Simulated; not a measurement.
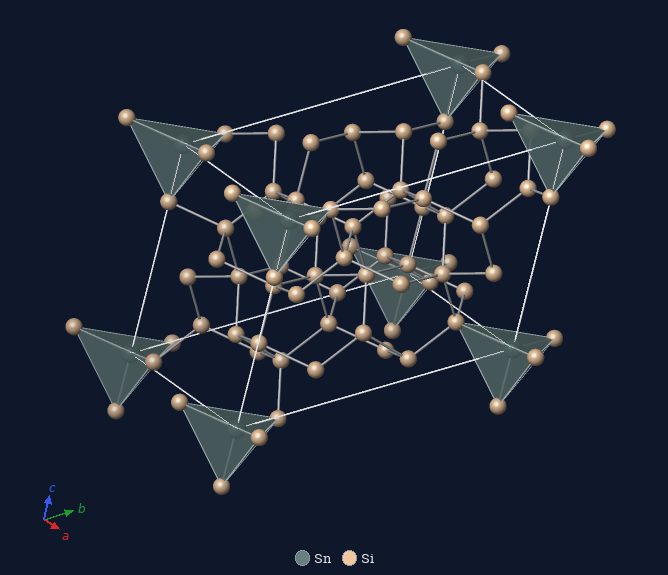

View slightly off an axis, drawn as a polyhedral model. One cell (the run's own, in a reduced setting) is framed, with atoms on its boundary repeated. Some atoms of the next cells are drawn as well.

Edges and angles: a = 9.385 Å, b = 11.005 Å, c = 11.005 Å, α = 62.96°, β = 64.76°, γ = 64.76°.

The bonds drawn are Si–Si up to 2.58 Å, Si–Sn up to 3.25 Å (cut-off distances).

The composition is Si$_{47}$Sn.

Question: Give the coordination environment of Sn.

Answer: Each Sn has four Si in a distorted tetrahedral arrangement at about 2.3 to 2.4 Å.

Question: In how many dimensions do the bonds extend?

Answer: The bonds build a three-dimensional framework.

Question: What polyhedra appear, and what do they share?

Answer: The polyhedra are SnSi4 tetrahedra; they share no atoms with one another.

Starting structure: a structure as deposited in the Crystallography Open Database, repeated into a supercell with a point defect put in. Earlier steps of the study may have refined or changed the cell and positions. It was run through an electronic-structure code as a DFT input.

At this level of theory the cell isn't at rest (force components up to 2.0 eV/Å), so its distances can differ from those at equilibrium, the more so the softer the solid.

The run behind this (48 atoms in its input) needed 3.1 min of wall time on one thread of Intel Xeon Platinum 8259CL (Skylake/Cascade Lake). The command was `dft run input.yaml --threads 1 --pin off --max-ram 3072MiB --backend cpu --events-out ev --progress --plain --runs-dir out`. The host was shared, and the program was a development build.
